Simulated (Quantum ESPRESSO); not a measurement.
Band-structure run of CaSe

The run: band-structure run of CaSe (Fm-3m, 2 atoms in the cell). Method and program: Kohn-Sham DFT of a periodic cell, LDA, GBRV 1.5 LDA, no spin polarisation (Quantum ESPRESSO 7.5).

The structure derives from an entry of the Crystallography Open Database.

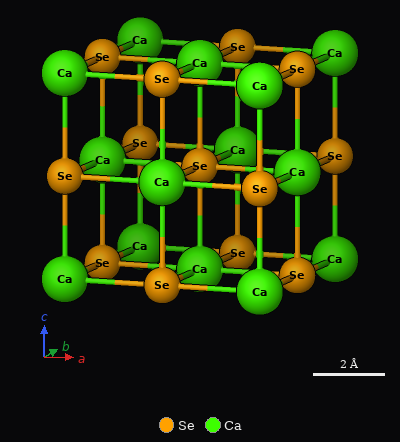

The structure as given in the input (ball-and-stick view of the cell 4 times as large as that of the calculation, set on its symmetry axes, seen slightly off an axis). An atom can appear more than once, as a periodic image.

Input
```
&CONTROL
  calculation = 'scf'
  prefix = 'pwscf'
  outdir = './tmp'
  pseudo_dir = './pseudo'
  tprnfor = .true.
  tstress = .true.
  disk_io = 'low'
/
&SYSTEM
  ibrav = 0
  nat = 2
  ntyp = 2
  ecutwfc = 45
  ecutrho = 360
  nbnd = 14
  occupations = 'smearing'
  smearing = 'fd'
  degauss = 0.00367493
/
&ELECTRONS
  conv_thr = 4d-10
  electron_maxstep = 120
  mixing_beta = 0.5
/
ATOMIC_SPECIES
Se    78.9710 se_lda_v1.uspp.F.UPF
Ca    40.0780 ca_lda_v1.uspp.F.UPF
CELL_PARAMETERS angstrom
   0.0000000000    2.9560000000    2.9560000000
   2.9560000000    0.0000000000    2.9560000000
   2.9560000000    2.9560000000    0.0000000000
ATOMIC_POSITIONS crystal
Se     0.5000000000    0.5000000000    0.5000000000
Ca     0.0000000000    0.0000000000    0.0000000000
K_POINTS automatic
8 8 8 0 0 0
```

File bands.in
```
&CONTROL
  calculation = 'bands'
  prefix = 'pwscf'
  outdir = './tmp'
  pseudo_dir = './pseudo'
  disk_io = 'low'
  verbosity = 'high'
/
&SYSTEM
  ibrav = 0
  nat = 2
  ntyp = 2
  ecutwfc = 45
  ecutrho = 360
  nbnd = 14
  occupations = 'smearing'
  smearing = 'fd'
  degauss = 0.00367493
/
&ELECTRONS
  conv_thr = 1d-08
  electron_maxstep = 120
  mixing_beta = 0.5
  diago_full_acc = .true.
  startingwfc = 'random'
/
ATOMIC_SPECIES
Se    78.9710 se_lda_v1.uspp.F.UPF
Ca    40.0780 ca_lda_v1.uspp.F.UPF
CELL_PARAMETERS angstrom
   0.0000000000    2.9560000000    2.9560000000
   2.9560000000    0.0000000000    2.9560000000
   2.9560000000    2.9560000000    0.0000000000
ATOMIC_POSITIONS crystal
Se     0.5000000000    0.5000000000    0.5000000000
Ca     0.0000000000    0.0000000000    0.0000000000
K_POINTS crystal
60
 0.0000000000  0.0000000000  0.0000000000 1
 0.0625000000  0.0000000000  0.0625000000 1
 0.1250000000  0.0000000000  0.1250000000 1
 0.1875000000  0.0000000000  0.1875000000 1
 0.2500000000  0.0000000000  0.2500000000 1
 0.3125000000  0.0000000000  0.3125000000 1
 0.3750000000  0.0000000000  0.3750000000 1
 0.4375000000  0.0000000000  0.4375000000 1
 0.5000000000  0.0000000000  0.5000000000 1
 0.5000000000  0.0625000000  0.5625000000 1
 0.5000000000  0.1250000000  0.6250000000 1
 0.5000000000  0.1875000000  0.6875000000 1
 0.5000000000  0.2500000000  0.7500000000 1
 0.4375000000  0.3125000000  0.7500000000 1
 0.3750000000  0.3750000000  0.7500000000 1
 0.3375000000  0.3375000000  0.6750000000 1
 0.3000000000  0.3000000000  0.6000000000 1
 0.2625000000  0.2625000000  0.5250000000 1
 0.2250000000  0.2250000000  0.4500000000 1
 0.1875000000  0.1875000000  0.3750000000 1
 0.1500000000  0.1500000000  0.3000000000 1
 0.1125000000  0.1125000000  0.2250000000 1
 0.0750000000  0.0750000000  0.1500000000 1
 0.0375000000  0.0375000000  0.0750000000 1
 0.0000000000  0.0000000000  0.0000000000 1
 0.0625000000  0.0625000000  0.0625000000 1
 0.1250000000  0.1250000000  0.1250000000 1
 0.1875000000  0.1875000000  0.1875000000 1
 0.2500000000  0.2500000000  0.2500000000 1
 0.3125000000  0.3125000000  0.3125000000 1
 0.3750000000  0.3750000000  0.3750000000 1
 0.4375000000  0.4375000000  0.4375000000 1
 0.5000000000  0.5000000000  0.5000000000 1
 0.5250000000  0.4500000000  0.5250000000 1
 0.5500000000  0.4000000000  0.5500000000 1
 0.5750000000  0.3500000000  0.5750000000 1
 0.6000000000  0.3000000000  0.6000000000 1
 0.6250000000  0.2500000000  0.6250000000 1
 0.5833333333  0.2500000000  0.6666666667 1
 0.5416666667  0.2500000000  0.7083333333 1
 0.5000000000  0.2500000000  0.7500000000 1
 0.5000000000  0.2857142857  0.7142857143 1
 0.5000000000  0.3214285714  0.6785714286 1
 0.5000000000  0.3571428571  0.6428571429 1
 0.5000000000  0.3928571429  0.6071428571 1
 0.5000000000  0.4285714286  0.5714285714 1
 0.5000000000  0.4642857143  0.5357142857 1
 0.5000000000  0.5000000000  0.5000000000 1
 0.4821428571  0.4821428571  0.5357142857 1
 0.4642857143  0.4642857143  0.5714285714 1
 0.4464285714  0.4464285714  0.6071428571 1
 0.4285714286  0.4285714286  0.6428571429 1
 0.4107142857  0.4107142857  0.6785714286 1
 0.3928571429  0.3928571429  0.7142857143 1
 0.3750000000  0.3750000000  0.7500000000 1
 0.6250000000  0.2500000000  0.6250000000 1
 0.5937500000  0.1875000000  0.5937500000 1
 0.5625000000  0.1250000000  0.5625000000 1
 0.5312500000  0.0625000000  0.5312500000 1
 0.5000000000  0.0000000000  0.5000000000 1
```

Run on 2 threads of Intel Xeon (Sapphire Rapids), 16 GiB of memory available, shared host.

Launch command:
```bash
OMP_NUM_THREADS=1 mpirun -n 2 pw.x -nk 2 -in pw.in > pw.out
OMP_NUM_THREADS=1 mpirun -n 2 pw.x -nk 2 -in bands.in > bands.out
```

Log
```
This program is part of the open-source Quantum ESPRESSO suite
     for quantum simulation of materials; please cite
         "P. Giannozzi et al., J. Phys.:Condens. Matter 21 395502 (2009);
         "P. Giannozzi et al., J. Phys.:Condens. Matter 29 465901 (2017);
         "P. Giannozzi et al., J. Chem. Phys. 152 154105 (2020);
          URL
     in publications or presentations arising from this work. More details at

     Message from routine setup:
     using ibrav=0 with symmetry is DISCOURAGED, use correct ibrav instead

     K-points division:     npool     =       2
     Subspace diagonalization in iterative solution of the eigenvalue problem:
     a serial algorithm will be used

     G-vector sticks info
     --------------------
     sticks:   dense  smooth     PW     G-vecs:    dense   smooth      PW
     Sum        1531     769    241                39957    14211    2421

     Using Slab Decomposition

     bravais-lattice index     =            0
     lattice parameter (alat)  =       7.8998  a.u.
     unit-cell volume          =     348.6100 (a.u.)^3
     number of atoms/cell      =            2
     number of atomic types    =            2
     number of electrons       =        16.00
     number of Kohn-Sham states=           14
     kinetic-energy cutoff     =      45.0000  Ry
     charge density cutoff     =     360.0000  Ry
     scf convergence threshold =      4.0E-10
     mixing beta               =       0.5000
     number of iterations used =            8  plain     mixing
     Exchange-correlation= SLA  PZ   NOGX NOGC
                           (   1   1   0   0   0   0   0)

     celldm(1)=   7.899840  celldm(2)=   0.000000  celldm(3)=   0.000000
     celldm(4)=   0.000000  celldm(5)=   0.000000  celldm(6)=   0.000000

     crystal axes: (cart. coord. in units of alat)
               a(1) = (   0.000000   0.707107   0.707107 )
               a(2) = (   0.707107   0.000000   0.707107 )
               a(3) = (   0.707107   0.707107   0.000000 )

     reciprocal axes: (cart. coord. in units 2 pi/alat)
               b(1) = ( -0.707107  0.707107  0.707107 )
               b(2) = (  0.707107 -0.707107  0.707107 )
               b(3) = (  0.707107  0.707107 -0.707107 )

     PseudoPot. # 1 for Se read from file:
     se_lda_v1.uspp.F.UPF
     Pseudo is Ultrasoft + core correction, Zval =  6.0
     Generated by new atomic code, or converted to UPF format
     Using radial grid of  877 points,  6 beta functions with:
                l(1) =   0
                l(2) =   0
                l(3) =   1
                l(4) =   1
                l(5) =   2
                l(6) =   2
     Q(r) pseudized with  8 coefficients,  rinner =    1.300   1.300   1.300
                                                       1.300   1.300

     PseudoPot. # 2 for Ca read from file:
     ca_lda_v1.uspp.F.UPF
     Pseudo is Ultrasoft + core correction, Zval = 10.0
     Generated by new atomic code, or converted to UPF format
     Using radial grid of  845 points,  6 beta functions with:
                l(1) =   0
                l(2) =   0
                l(3) =   1
                l(4) =   1
                l(5) =   2
                l(6) =   2
     Q(r) pseudized with  8 coefficients,  rinner =    1.500   1.500   1.500
                                                       1.500   1.500

     atomic species   valence    mass     pseudopotential
     Se                6.00    78.97100     Se( 1.00)
     Ca               10.00    40.07800     Ca( 1.00)

     48 Sym. Ops., with inversion, found

   Cartesian axes

     site n.     atom                  positions (alat units)
         1        Se     tau(   1) = (   0.7071068   0.7071068   0.7071068  )
         2        Ca     tau(   2) = (   0.0000000   0.0000000   0.0000000  )

     number of k points=    29  Fermi-Dirac smearing, width (Ry)=  0.0037
                       cart. coord. in units 2pi/alat
        k(    1) = (   0.0000000   0.0000000   0.0000000), wk =   0.0039062
        k(    2) = (   0.0883883   0.0883883  -0.0883883), wk =   0.0312500
        k(    3) = (   0.1767767   0.1767767  -0.1767767), wk =   0.0312500
        k(    4) = (   0.2651650   0.2651650  -0.2651650), wk =   0.0312500
        k(    5) = (  -0.3535534  -0.3535534   0.3535534), wk =   0.0156250
        k(    6) = (   0.1767767   0.0000000   0.0000000), wk =   0.0234375
        k(    7) = (   0.2651650   0.0883883  -0.0883883), wk =   0.0937500
        k(    8) = (   0.3535534   0.1767767  -0.1767767), wk =   0.0937500
        k(    9) = (  -0.2651650  -0.4419417   0.4419417), wk =   0.0937500
        k(   10) = (  -0.1767767  -0.3535534   0.3535534), wk =   0.0937500
        k(   11) = (  -0.0883883  -0.2651650   0.2651650), wk =   0.0937500
        k(   12) = (   0.0000000  -0.1767767   0.1767767), wk =   0.0468750
        k(   13) = (   0.3535534   0.0000000   0.0000000), wk =   0.0234375
        k(   14) = (   0.4419417   0.0883883  -0.0883883), wk =   0.0937500
        k(   15) = (  -0.1767767  -0.5303301   0.5303301), wk =   0.0937500
        k(   16) = (  -0.0883883  -0.4419417   0.4419417), wk =   0.0937500
        k(   17) = (   0.0000000  -0.3535534   0.3535534), wk =   0.0468750
        k(   18) = (   0.5303301  -0.0000000   0.0000000), wk =   0.0234375
        k(   19) = (  -0.0883883  -0.6187184   0.6187184), wk =   0.0937500
        k(   20) = (   0.0000000  -0.5303301   0.5303301), wk =   0.0468750
        k(   21) = (  -0.7071068   0.0000000   0.0000000), wk =   0.0117188
        k(   22) = (   0.3535534   0.1767767   0.0000000), wk =   0.0937500
        k(   23) = (  -0.2651650  -0.4419417   0.6187184), wk =   0.1875000
        k(   24) = (  -0.1767767  -0.3535534   0.5303301), wk =   0.0937500
        k(   25) = (  -0.1767767  -0.5303301   0.7071068), wk =   0.0937500
        k(   26) = (  -0.0883883  -0.4419417   0.6187184), wk =   0.1875000
        k(   27) = (   0.0000000  -0.3535534   0.5303301), wk =   0.0937500
        k(   28) = (  -0.7071068   0.1767767  -0.0000000), wk =   0.0468750
        k(   29) = (  -0.7071068   0.3535534   0.0000000), wk =   0.0234375

     Dense  grid:    39957 G-vectors     FFT dimensions: (  48,  48,  48)

     Smooth grid:    14211 G-vectors     FFT dimensions: (  36,  36,  36)

     Initial potential from superposition of free atoms

     starting charge      15.9952, renormalised to      16.0000
     Starting wfcs are   14 randomized atomic wfcs

     Self-consistent Calculation

     iteration #  1     ecut=    45.00 Ry     beta= 0.50
     Davidson diagonalization with overlap
     ethr =  1.00E-02,  avg # of iterations =  3.1

     Threshold (ethr) on eigenvalues was too large:
     Diagonalizing with lowered threshold

     Davidson diagonalization with overlap
     ethr =  2.86E-04,  avg # of iterations =  2.9

     total energy              =    -118.39619270 Ry
     estimated scf accuracy    <       0.04320118 Ry

     iteration #  2     ecut=    45.00 Ry     beta= 0.50
     Davidson diagonalization with overlap
     ethr =  2.70E-04,  avg # of iterations =  2.0

     total energy              =    -118.40379402 Ry
     estimated scf accuracy    <       0.00351842 Ry

     iteration #  3     ecut=    45.00 Ry     beta= 0.50
     Davidson diagonalization with overlap
     ethr =  2.20E-05,  avg # of iterations =  2.1

     total energy              =    -118.40416427 Ry
     estimated scf accuracy    <       0.00068092 Ry

     iteration #  4     ecut=    45.00 Ry     beta= 0.50
     Davidson diagonalization with overlap
     ethr =  4.26E-06,  avg # of iterations =  2.8

     total energy              =    -118.40418283 Ry
     estimated scf accuracy    <       0.00002091 Ry

     iteration #  5     ecut=    45.00 Ry     beta= 0.50
     Davidson diagonalization with overlap
     ethr =  1.31E-07,  avg # of iterations =  4.5

     total energy              =    -118.40419504 Ry
     estimated scf accuracy    <       0.00000018 Ry

     iteration #  6     ecut=    45.00 Ry     beta= 0.50
     Davidson diagonalization with overlap
     ethr =  1.11E-09,  avg # of iterations =  5.7

     total energy              =    -118.40419561 Ry
     estimated scf accuracy    <       0.00000002 Ry

     iteration #  7     ecut=    45.00 Ry     beta= 0.50
     Davidson diagonalization with overlap
     ethr =  1.11E-10,  avg # of iterations =  3.4

     total energy              =    -118.40419562 Ry
     estimated scf accuracy    <          3.4E-09 Ry

     iteration #  8     ecut=    45.00 Ry     beta= 0.50
     Davidson diagonalization with overlap
     ethr =  2.14E-11,  avg # of iterations =  2.8

     End of self-consistent calculation

          k = 0.0000 0.0000 0.0000 (  1807 PWs)   bands (ev):

   -33.5886 -14.8221 -14.8221 -14.8221  -6.1040   5.7685   5.7685   5.7685
     8.8602   9.3211   9.3211   9.3211   9.9313   9.9313

          k = 0.0884 0.0884-0.0884 (  1790 PWs)   bands (ev):

   -33.5875 -14.8405 -14.8234 -14.8234  -6.0103   4.9674   5.5202   5.5202
     9.1947   9.5351   9.5351   9.9040  10.3443  10.3443

          k = 0.1768 0.1768-0.1768 (  1799 PWs)   bands (ev):

   -33.5849 -14.8842 -14.8263 -14.8263  -5.7727   3.7097   5.0481   5.0481
     9.3253  10.0550  10.0551  11.3349  11.3481  11.3481

          k = 0.2652 0.2652-0.2652 (  1784 PWs)   bands (ev):

   -33.5823 -14.9270 -14.8293 -14.8293  -5.5153   2.7685   4.6775   4.6775
     9.7098  10.7320  10.7320  11.6079  12.4566  12.4566

          k =-0.3536-0.3536 0.3536 (  1772 PWs)   bands (ev):

   -33.5813 -14.9444 -14.8305 -14.8305  -5.4014   2.4208   4.5429   4.5429
    10.1355  11.0980  11.1262  11.1262  13.2114  13.2114

          k = 0.1768 0.0000 0.0000 (  1796 PWs)   bands (ev):

   -33.5872 -14.8391 -14.8272 -14.8272  -5.9851   4.7400   5.5294   5.5294
     8.9832   9.4552   9.8762   9.8762  10.0330  11.1288

          k = 0.2652 0.0884-0.0884 (  1792 PWs)   bands (ev):

   -33.5851 -14.8705 -14.8321 -14.8295  -5.8110   3.8985   5.0928   5.2022
     8.9514   9.9382  10.2447  10.6340  10.6896  12.3574

          k = 0.3536 0.1768-0.1768 (  1774 PWs)   bands (ev):

   -33.5825 -14.9105 -14.8351 -14.8340  -5.5767   3.0783   4.6045   4.8172
     9.2860  10.6476  10.8478  11.4675  11.5493  12.9632

          k =-0.2652-0.4419 0.4419 (  1777 PWs)   bands (ev):

   -33.5809 -14.9345 -14.8395 -14.8344  -5.4207   2.6176   4.3706   4.5804
     9.9149  11.0557  11.1917  11.3178  12.3995  13.0414

          k =-0.1768-0.3536 0.3536 (  1782 PWs)   bands (ev):

   -33.5813 -14.9293 -14.8425 -14.8305  -5.4505   2.7059   4.4310   4.5739
    10.0243  10.7679  11.0569  11.4957  11.9736  13.1799

          k =-0.0884-0.2652 0.2652 (  1783 PWs)   bands (ev):

   -33.5834 -14.8986 -14.8405 -14.8257  -5.6447   3.3154   4.7607   4.8003
     9.6501  10.1213  10.7427  10.7772  11.9493  12.4312

          k = 0.0000-0.1768 0.1768 (  1797 PWs)   bands (ev):

   -33.5860 -14.8616 -14.8327 -14.8227  -5.8745   4.2121   5.1828   5.2456
     9.5392   9.6494   9.7668  10.1345  11.2521  11.2633

          k = 0.3536 0.0000 0.0000 (  1812 PWs)   bands (ev):

   -33.5837 -14.8741 -14.8396 -14.8396  -5.7402   3.6063   5.1439   5.1439
     8.3340  10.0557  10.2935  10.9556  10.9556  13.6428

          k = 0.4419 0.0884-0.0884 (  1772 PWs)   bands (ev):

   -33.5816 -14.8966 -14.8467 -14.8445  -5.5989   3.2617   4.7038   4.9145
     8.4148  10.6795  10.6810  11.3833  11.3897  13.0905

          k =-0.1768-0.5303 0.5303 (  1776 PWs)   bands (ev):

   -33.5801 -14.9129 -14.8586 -14.8439  -5.4662   3.0716   4.1364   4.6757
     9.0202  11.2756  11.3311  11.5743  11.5926  12.4380

          k =-0.0884-0.4419 0.4419 (  1774 PWs)   bands (ev):

   -33.5799 -14.9136 -14.8684 -14.8382  -5.4230   3.0150   3.9393   4.5565
     9.9480  10.7498  11.0055  11.4104  12.5069  12.5462

          k = 0.0000-0.3536 0.3536 (  1780 PWs)   bands (ev):

   -33.5813 -14.9071 -14.8615 -14.8306  -5.4985   3.0690   4.2375   4.6058
    10.3945  10.4863  10.6320  11.0315  11.9911  13.1681

          k = 0.5303-0.0000 0.0000 (  1760 PWs)   bands (ev):

   -33.5803 -14.9011 -14.8521 -14.8521  -5.5714   3.2145   4.8994   4.8994
     7.8225  10.5793  10.6160  11.5830  11.5830  12.2133

          k =-0.0884-0.6187 0.6187 (  1766 PWs)   bands (ev):

   -33.5792 -14.9056 -14.8631 -14.8534  -5.5102   3.2514   4.4475   4.7787
     8.0893  10.9183  11.0900  11.5522  11.5859  11.7358

          k = 0.0000-0.5303 0.5303 (  1780 PWs)   bands (ev):

   -33.5791 -14.8949 -14.8858 -14.8476  -5.4488   3.4816   3.6774   4.6367
     8.8937  11.3127  11.3414  11.3536  11.6186  12.1937

          k =-0.7071 0.0000 0.0000 (  1772 PWs)   bands (ev):

   -33.5789 -14.9100 -14.8573 -14.8573  -5.5280   3.2189   4.8240   4.8240
     7.6368  10.6073  10.7066  11.6700  11.6700  11.6747

          k = 0.3536 0.1768 0.0000 (  1779 PWs)   bands (ev):

   -33.5830 -14.8906 -14.8460 -14.8316  -5.6533   3.3997   4.7880   4.8434
     9.0398  10.2943  10.7943  10.8146  11.4757  13.2424

          k =-0.2652-0.4419 0.6187 (  1776 PWs)   bands (ev):

   -33.5809 -14.9121 -14.8552 -14.8367  -5.4888   3.0251   4.3050   4.5974
     9.5098  10.8357  11.1293  11.2989  11.7769  13.4182

          k =-0.1768-0.3536 0.5303 (  1776 PWs)   bands (ev):

   -33.5800 -14.9214 -14.8571 -14.8401  -5.4184   2.8838   4.1102   4.5064
    10.1007  10.3784  11.3469  11.6368  12.0052  12.8958

          k =-0.1768-0.5303 0.7071 (  1771 PWs)   bands (ev):

   -33.5801 -14.9031 -14.8594 -14.8496  -5.5130   3.2139   4.4862   4.5749
     8.6046  10.7059  11.3272  11.5455  11.5540  12.3091

          k =-0.0884-0.4419 0.6187 (  1777 PWs)   bands (ev):

   -33.5792 -14.9005 -14.8741 -14.8523  -5.4445   3.3517   3.9116   4.4263
     9.2874  10.7598  11.1503  11.5309  11.6227  12.9574

          k = 0.0000-0.3536 0.5303 (  1773 PWs)   bands (ev):

   -33.5796 -14.9012 -14.8771 -14.8453  -5.4339   3.2488   3.8757   4.4320
    10.1399  10.1841  11.0007  11.4489  11.9355  13.4864

          k =-0.7071 0.1768-0.0000 (  1774 PWs)   bands (ev):

   -33.5789 -14.9023 -14.8650 -14.8609  -5.4823   3.3519   4.3880   4.4076
     8.4478  10.7540  11.3055  11.4835  11.6728  11.9020

          k =-0.7071 0.3536 0.0000 (  1768 PWs)   bands (ev):

   -33.5788 -14.8836 -14.8836 -14.8645  -5.4357   3.7565   3.7565   4.0556
    10.0294  10.0294  10.8710  11.3850  11.6756  14.2608

     the Fermi energy is     6.6987 ev

!    total energy              =    -118.40419562 Ry
     estimated scf accuracy    <          4.7E-11 Ry
     smearing contrib. (-TS)   =      -0.00000000 Ry
     internal energy E=F+TS    =    -118.40419562 Ry

     The total energy is F=E-TS. E is the sum of the following terms:
     one-electron contribution =     -29.13028968 Ry
     hartree contribution      =      19.37900536 Ry
     xc contribution           =     -41.13544979 Ry
     ewald contribution        =     -67.51746150 Ry

     convergence has been achieved in   8 iterations

     Forces acting on atoms (cartesian axes, Ry/au):

     atom    1 type  1   force =    -0.00000000   -0.00000000    0.00000000
     atom    2 type  2   force =    -0.00000000    0.00000000   -0.00000000

     Total force =     0.000000     Total SCF correction =     0.000000

     Computing stress (Cartesian axis) and pressure

          total   stress  (Ry/bohr**3)                   (kbar)     P=      -31.26
  -0.00021248   0.00000000  -0.00000000          -31.26        0.00       -0.00
   0.00000000  -0.00021248  -0.00000000            0.00      -31.26       -0.00
  -0.00000000  -0.00000000  -0.00021248           -0.00       -0.00      -31.26

=------------------------------------------------------------------------------=
   JOB DONE.
=------------------------------------------------------------------------------=
```

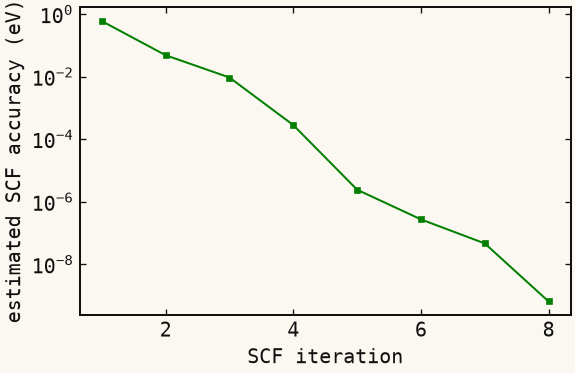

Convergence of the self-consistent field: estimated SCF accuracy against the iteration. The field takes 8 iterations in all.

Summary

```tsv
quantity	value
outcome	converged
space group (tolerance 0.01 Å)	Fm-3m (225)
electrons treated	16
free energy	−1610.9712 eV
Fermi energy	6.699 eV
gap on the k-point mesh	1.87 eV
gap on the band path	1.87 eV
pressure	−3.13 GPa
largest force (length of the vector)	under 0.001 eV/Å
wall time	27 s (CPU time 53 s)
peak memory	0.26 GiB
```
